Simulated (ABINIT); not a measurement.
## Si: geometry relaxation (part 1 of 2)

The run: geometry relaxation of Si (P6₃/mmc, 4 atoms in the cell). Method and program: Kohn-Sham DFT of a periodic cell, r2SCAN, JTH PAW PBE v2.0, no spin polarisation (ABINIT 10.8.3).

The structure derives from a Materials Project entry.

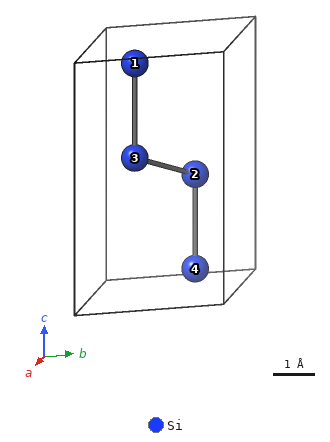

Fig. 1: The structure as given in the input (ball-and-stick view of the cell of the calculation, seen slightly off an axis; atoms are numbered from 1 in the order of the input). An atom can appear more than once, as a periodic image.

### Key numbers

```tsv
quantity	value
outcome	converged
space group (tolerance 0.01 Å)	P6₃/mmc (194)
electrons treated	16
free energy	−235.4456 eV
Fermi energy	5.731 eV
gap on the k-point mesh	0.62 eV
pressure	0.00 GPa
final volume	80.50 Å³
largest force (length of the vector) at the end	0.004 eV/Å
final cell	a = 3.830 Å, b = 3.830 Å, c = 6.335 Å, α = 90.00°, β = 90.00°, γ = 120.00°
hardware	4 threads of AMD EPYC (Zen 5), 16 GiB of memory available, shared host
wall time	78 s (CPU time 5.2 min)
peak memory	0.6 GiB
```

### The input
```
# Pseudopotentials
pp_dirpath "./"
pseudos "Si.GGA_PBE-JTH.xml"

# Structure
acell 3.8313174605 3.8313174606 6.3326220002 Angstrom
rprim
     1.0000000000     0.0000000000     0.0000000000
    -0.5000000000     0.8660254038     0.0000000000
     0.0000000000     0.0000000000     1.0000000000
ntypat 1
znucl 14
natom 4
typat 1 1 1 1
xred
     0.6666666667     0.3333333333     0.9369905000
     0.3333333333     0.6666666667     0.4369905000
     0.6666666667     0.3333333333     0.5630095000
     0.3333333333     0.6666666667     0.0630095000
chkprim 0
chksymtnons 0
tolsym 1.0e-6

# Plane-wave basis
ecut 489.804952 eV
pawecutdg 36.0

# k points
kptopt 1
ngkpt 8 8 4
nshiftk 1
shiftk 0.0 0.0 0.0

# Exchange and correlation
ixc -497498
usekden 1
pawxcdev 0

# Bands and occupations
nband 12
occopt 3
tsmear 0.00183747

# SCF cycle
nstep 100
tolvrs 1.0e-7

# Output
iomode 3
prtwf 0
prtden 0
prteig 0
prtebands 0
enunit 1

# Relaxation
ionmov 2
ntime 60
tolmxf 0.0002
optcell 2
dilatmx 1.08
ecutsm 0.5
```

Command:
```bash
mpirun --bind-to none -np 4 abinit run.abi > log 2>&1
```

### What the program printed
```
.Version 10.8.3 of ABINIT
 Symmetries : space group P6_3/m m c (#194); Bravais hP (primitive hexag.)
================================================================================
 Values of the parameters that define the memory need of the present run
     intxc =       0    ionmov =       2      iscf =      17    lmnmax =       8
     lnmax =       4     mgfft =      50  mpssoang =       2    mqgrid =    3491
     natom =       4  nloc_mem =       2    nspden =       1   nspinor =       1
    nsppol =       1      nsym =      24    n1xccc =       1    ntypat =       1
    occopt =       3   xclevel =       2
       mpw =        2517          nfft =       45000          nkpt =          30
Pmy_natom=         1
 PAW method is used; the additional fine FFT grid is defined by:
   mgfftf=        72    nfftf =    145800
================================================================================
================================================================================

--------------------------------------------------------------------------------
------------- Echo of variables that govern the present computation ------------
--------------------------------------------------------------------------------
 -outvars: echo values of preprocessed input variables --------
            acell      7.2401407018E+00  7.2401407019E+00  1.1966921239E+01 Bohr
              amu      2.80855000E+01
          chkprim           0
      chksymtnons           0
          dilatmx      1.08000000E+00
             ecut      1.80000000E+01 Hartree
           ecutsm      5.00000000E-01 Hartree
           enunit           1
           ionmov           2
              ixc     -497498
         kptrlatt        8    0    0      0    8    0      0    0    4
          kptrlen      4.78676850E+01
            natom           4
            nband          12
            ngfft          30      30      50
          ngfftdg          45      45      72
             nkpt          30
            nstep         100
             nsym          24
            ntime          60
           ntypat           1
           occopt           3
          optcell           2
        pawecutdg      3.60000000E+01 Hartree
         pawxcdev           0
           prtden           0
        prtebands           0
           prteig           0
          prtkden           1
            prtwf           0
            rprim      1.0000000000E+00  0.0000000000E+00  0.0000000000E+00
                      -5.0000000000E-01  8.6602540380E-01  0.0000000000E+00
                       0.0000000000E+00  0.0000000000E+00  1.0000000000E+00
          spgroup         194
           tolmxf      2.00000000E-04
           tolsym      1.00000000E-06
           tolvrs      1.00000000E-07
           tsmear      1.83747000E-03 Hartree
            typat      1  1  1  1
          usekden           1
           useylm           1
           xangst      1.9156587302E+00  1.1060060836E+00  5.9336066543E+00
                      -3.3333085900E-11  2.2120121673E+00  2.7672956542E+00
                       1.9156587302E+00  1.1060060836E+00  3.5653263460E+00
                      -3.3333085900E-11  2.2120121673E+00  3.9901534592E-01
            xcart      3.6200703508E+00  2.0900485917E+00  1.1212891515E+01
                      -6.2990403282E-11  4.1800971833E+00  5.2294308958E+00
                       3.6200703508E+00  2.0900485917E+00  6.7374903435E+00
                      -6.2990403282E-11  4.1800971833E+00  7.5402972383E-01
             xred      6.6666666667E-01  3.3333333333E-01  9.3699050000E-01
                       3.3333333333E-01  6.6666666667E-01  4.3699050000E-01
                       6.6666666667E-01  3.3333333333E-01  5.6300950000E-01
                       3.3333333333E-01  6.6666666667E-01  6.3009500000E-02
            znucl       14.00000

================================================================================

 chkinp: Checking input parameters for consistency.

================================================================================
== DATASET  1 ==================================================================

--- !DatasetInfo
iteration_state: {dtset: 1, }
dimensions: {natom: 4, nkpt: 30, mband: 12, nsppol: 1, nspinor: 1, nspden: 1, mpw: 2517, }
cutoff_energies: {ecut:  18.0, pawecutdg:  36.0, }
electrons: {nelect:   1.60000000E+01, charge:   0.00000000E+00, occopt:   3.00000000E+00, tsmear:   1.83747000E-03, }
meta: {optdriver: 0, ionmov: 2, optcell: 2, iscf: 17, paral_kgb: 0, }
...

 Real(R)+Recip(G) space primitive vectors, cartesian coordinates (Bohr,Bohr^-1):
 R(1)=  7.2401407  0.0000000  0.0000000  G(1)=  0.1381189  0.0797430  0.0000000
 R(2)= -3.6200704  6.2701458  0.0000000  G(2)=  0.0000000  0.1594859  0.0000000
 R(3)=  0.0000000  0.0000000 11.9669212  G(3)=  0.0000000  0.0000000  0.0835637
 Unit cell volume ucvol=  5.4325918E+02 bohr^3
 Angles (23,13,12)=  9.00000000E+01  9.00000000E+01  1.20000000E+02 degrees

 Coarse grid specifications (used for wave-functions):

 getcut: wavevector=  0.0000  0.0000  0.0000  ngfft=  30  30  50
         ecut(hartree)=     20.995   => boxcut(ratio)=   2.01034

 Fine grid specifications (used for densities):

 getcut: wavevector=  0.0000  0.0000  0.0000  ngfft=  45  45  72
         ecut(hartree)=     41.990   => boxcut(ratio)=   2.06258

--- Pseudopotential description ------------------------------------------------
- pspini: atom type   1  psp file is ./Si.GGA_PBE-JTH.xml
 Pseudopotential format is: paw10
 basis_size (lnmax)=  4 (lmn_size=  8), orbitals=   0   0   1   1
 Spheres core radius: rc_sph= 1.90944987
 Shapefunction is BESSEL type: shapef(r,l)=aa(1,l)*jl(q(1,l)*r)+aa(2,l)*jl(q(2,l)*r)
 Radius for shape functions =  1.60149249
 Compensation charge density is not taken into account in XC energy/potential

   3.02865868E+02                                ecore*ucvol(ha*bohr**3)
--------------------------------------------------------------------------------

================================================================================

=== [ionmov= 2] Broyden-Fletcher-Goldfarb-Shanno method (forces)
================================================================================

--- Iteration: ( 1/60) Internal Cycle: (1/1)
--------------------------------------------------------------------------------

---SELF-CONSISTENT-FIELD CONVERGENCE--------------------------------------------

--- !BeginCycle
iteration_state: {dtset: 1, itime: 1, icycle: 1, }
solver: {iscf: 17, nstep: 100, nline: 4, wfoptalg: 10, }
tolerances: {tolvrs: 1.00E-07, }
...

     iter   Etot(hartree)      deltaE(h)  residm     nres2
 ETOT  1  -8.7095736403997    -8.710E+00 1.753E-02 6.456E+00
 ETOT  2  -8.6530325008928     5.654E-02 9.172E-03 1.405E+00
 ETOT  3  -8.6520794936191     9.530E-04 2.965E-03 1.934E-02
 ETOT  4  -8.6522785797760    -1.991E-04 8.702E-04 6.119E-03
 ETOT  5  -8.6523629028213    -8.432E-05 4.325E-04 9.269E-05
 ETOT  6  -8.6523932883277    -3.039E-05 3.147E-04 3.992E-05
 ETOT  7  -8.6524093067725    -1.602E-05 1.073E-04 4.187E-05
 ETOT  8  -8.6524176265274    -8.320E-06 1.930E-04 4.071E-06
 ETOT  9  -8.6524244228670    -6.796E-06 1.000E-04 8.143E-06
 ETOT 10  -8.6524295409121    -5.118E-06 1.883E-04 1.138E-06
 ETOT 11  -8.6524323512331    -2.810E-06 6.277E-05 3.373E-06
 ETOT 12  -8.6524333271233    -9.759E-07 1.005E-04 4.024E-06
 ETOT 13  -8.6524346463238    -1.319E-06 2.596E-05 3.601E-06
 ETOT 14  -8.6524346278122     1.851E-08 3.879E-05 5.604E-06
 ETOT 15  -8.6524361123484    -1.485E-06 9.002E-06 3.865E-06
 ETOT 16  -8.6524363513261    -2.390E-07 1.319E-05 4.715E-06
 ETOT 17  -8.6524377186694    -1.367E-06 2.939E-06 3.751E-06
 ETOT 18  -8.6524374146466     3.040E-07 4.290E-06 4.797E-06
 ETOT 19  -8.6524375871351    -1.725E-07 9.424E-07 5.169E-06
 ETOT 20  -8.6524378151814    -2.280E-07 1.381E-06 4.925E-06
 ETOT 21  -8.6524385170068    -7.018E-07 3.005E-07 5.198E-06
 ETOT 22  -8.6524399671430    -1.450E-06 4.461E-07 3.155E-06
 ETOT 23  -8.6524396889780     2.782E-07 1.333E-07 3.722E-06
 ETOT 24  -8.6524386727434     1.016E-06 1.423E-07 4.302E-06
 ETOT 25  -8.6524389108847    -2.381E-07 9.705E-08 4.037E-06
 ETOT 26  -8.6524412078563    -2.297E-06 1.043E-07 3.453E-06
 ETOT 27  -8.6524505923293    -9.384E-06 9.704E-07 2.127E-06
 ETOT 28  -8.6524531820407    -2.590E-06 9.389E-08 2.138E-06
 ETOT 29  -8.6524528844401     2.976E-07 1.244E-07 2.604E-06
 ETOT 30  -8.6524522503635     6.341E-07 5.544E-08 3.650E-06
 ETOT 31  -8.6524531503688    -9.000E-07 8.769E-08 2.209E-06
 ETOT 32  -8.6524467899968     6.360E-06 2.628E-07 3.947E-06
 ETOT 33  -8.6524515152041    -4.725E-06 7.671E-08 1.896E-06
 ETOT 34  -8.6524566940460    -5.179E-06 4.965E-07 3.728E-06
 ETOT 35  -8.6524608251504    -4.131E-06 5.639E-07 2.632E-06
 ETOT 36  -8.6524626063613    -1.781E-06 1.655E-07 4.393E-06
 ETOT 37  -8.6524635836602    -9.773E-07 9.361E-08 2.919E-06
 ETOT 38  -8.6524600467255     3.537E-06 1.392E-07 1.968E-06
 ETOT 39  -8.6524623999487    -2.353E-06 5.012E-08 1.109E-06
 ETOT 40  -8.6524629486275    -5.487E-07 2.796E-08 2.047E-06
 ETOT 41  -8.6524620249319     9.237E-07 1.317E-08 6.928E-06
 ETOT 42  -8.6524623369424    -3.120E-07 8.165E-09 9.640E-07
 ETOT 43  -8.6524628625037    -5.256E-07 7.485E-09 1.996E-06
 ETOT 44  -8.6524630968477    -2.343E-07 6.525E-09 1.500E-06
 ETOT 45  -8.6524646599370    -1.563E-06 8.700E-08 6.728E-07
 ETOT 46  -8.6524652582441    -5.983E-07 3.139E-08 1.643E-07
 ETOT 47  -8.6524654054886    -1.472E-07 1.435E-08 4.241E-08

 At SCF step   47       nres2   =  4.24E-08 < tolvrs=  1.00E-07 =>converged.

Result for kinetic energy density :

--------------------------------------------------------------------------------
 Total kinetic energy density [Ha/Bohr^3]
)     Maximum=    4.5389E-02  at reduced coord.    0.6667    0.3333    0.9444
)     Minimum=    1.2409E-03  at reduced coord.    0.0000    0.0000    0.2500
   Integrated=    6.0056E+00
--------------------------------------------------------------------------------

 Cartesian components of stress tensor (hartree/bohr^3)
  sigma(1 1)=  2.45310579E-06  sigma(3 2)=  0.00000000E+00
  sigma(2 2)=  2.45310570E-06  sigma(3 1)=  0.00000000E+00
  sigma(3 3)= -3.56249220E-06  sigma(2 1)=  1.55010719E-14

--- !ResultsGS
iteration_state: {dtset: 1, itime: 1, icycle: 1, }
comment   : Summary of ground state results
lattice_vectors:
- [  7.2401407,   0.0000000,   0.0000000, ]
- [ -3.6200704,   6.2701458,   0.0000000, ]
- [  0.0000000,   0.0000000,  11.9669212, ]
lattice_lengths: [   7.24014,    7.24014,   11.96692, ]
lattice_angles: [ 90.000,  90.000, 120.000, ] # degrees, (23, 13, 12)
lattice_volume:   5.4325918E+02
convergence: {deltae: -1.472E-07, res2:  4.241E-08, residm:  1.435E-08, diffor: null, }
etotal    :  -8.65246541E+00
entropy   :   0.00000000E+00
fermie    :   2.10586468E-01
cartesian_stress_tensor: # hartree/bohr^3
- [  2.45310579E-06,   1.55010719E-14,   0.00000000E+00, ]
- [  1.55010719E-14,   2.45310570E-06,   0.00000000E+00, ]
- [  0.00000000E+00,   0.00000000E+00,  -3.56249220E-06, ]
pressure_GPa:  -1.3178E-02
xred      :
- [  6.6667E-01,   3.3333E-01,   9.3699E-01, Si]
- [  3.3333E-01,   6.6667E-01,   4.3699E-01, Si]
- [  6.6667E-01,   3.3333E-01,   5.6301E-01, Si]
- [  3.3333E-01,   6.6667E-01,   6.3009E-02, Si]
cartesian_forces: # hartree/bohr
- [  1.90415409E-26,   8.79491102E-26,   1.60479800E-04, ]
- [ -9.52077046E-27,   2.74840969E-26,   1.60479800E-04, ]
- [ -9.52077046E-27,   2.74840969E-26,  -1.60479800E-04, ]
- [ -0.00000000E+00,  -1.42917304E-25,  -1.60479800E-04, ]
force_length_stats: {min:   1.60479800E-04, max:   1.60479800E-04, mean:   1.60479800E-04, }
...

 Integrated electronic density in atomic spheres:
 ------------------------------------------------
 Atom  Sphere_radius  Integrated_density
    1        1.90945          1.53655180
    2        1.90945          1.53655180
    3        1.90945          1.53655180
    4        1.90945          1.53655180

---OUTPUT-----------------------------------------------------------------------

 Cartesian coordinates (xcart) [bohr]
  3.62007035084526E+00  2.09004859165618E+00  1.12128915154502E+01
 -6.29904032820023E-11  4.18009718331237E+00  5.22943089581199E+00
  3.62007035084526E+00  2.09004859165618E+00  6.73749034346435E+00
 -6.29904032820023E-11  4.18009718331237E+00  7.54029723826182E-01
 Reduced coordinates (xred)
  6.66666666666666E-01  3.33333333333333E-01  9.36990500000000E-01
  3.33333333333333E-01  6.66666666666666E-01  4.36990500000000E-01
  6.66666666666666E-01  3.33333333333333E-01  5.63009500000000E-01
  3.33333333333333E-01  6.66666666666666E-01  6.30095000000000E-02
 Cartesian forces (fcart) [Ha/bohr]; max,rms= 1.60480E-04 9.26531E-05 (free atoms)
  1.90415409181365E-26  8.79491101953819E-26  1.60479800348465E-04
 -9.52077045906823E-27  2.74840969358237E-26  1.60479800348465E-04
 -9.52077045906823E-27  2.74840969358237E-26 -1.60479800348465E-04
 -0.00000000000000E+00 -1.42917304067029E-25 -1.60479800348465E-04
 Gradient of E wrt nuclear positions in reduced coordinates (gred)
 -1.37863435425505E-25 -4.82522023989266E-25 -1.92044913126487E-03
  6.89317177127523E-26 -2.06795153138257E-25 -1.92044913126487E-03
  6.89317177127523E-26 -2.06795153138257E-25  1.92044913126487E-03
  0.00000000000000E+00  8.96112330265780E-25  1.92044913126487E-03
 Scale of Primitive Cell (acell) [bohr]
  7.24014070175351E+00  7.24014070194248E+00  1.19669212392763E+01
 Real space primitive translations (rprimd) [bohr]
  7.24014070175351E+00  0.00000000000000E+00  0.00000000000000E+00
 -3.62007035097124E+00  6.27014577496855E+00  0.00000000000000E+00
  0.00000000000000E+00  0.00000000000000E+00  1.19669212392763E+01
 Unitary Cell Volume (ucvol) [Bohr^3]=  5.43259183753591E+02
 Angles (23,13,12)= [degrees]
  9.00000000000000E+01  9.00000000000000E+01  1.19999999999554E+02
 Lengths [Bohr]
  7.24014070175351E+00  7.24014070204005E+00  1.19669212392763E+01
 Stress tensor in cartesian coordinates (strten) [Ha/bohr^3]
  2.45310578581839E-06  1.55010719324880E-14  0.00000000000000E+00
  1.55010719324880E-14  2.45310569515307E-06  0.00000000000000E+00
  0.00000000000000E+00  0.00000000000000E+00 -3.56249220124843E-06
 Total energy (etotal) [Ha]= -8.65246540548856E+00

--- Iteration: ( 2/60) Internal Cycle: (1/1)
--------------------------------------------------------------------------------

---SELF-CONSISTENT-FIELD CONVERGENCE--------------------------------------------

--- !BeginCycle
iteration_state: {dtset: 1, itime: 2, icycle: 1, }
solver: {iscf: 17, nstep: 100, nline: 4, wfoptalg: 10, }
tolerances: {tolvrs: 1.00E-07, }
...
```
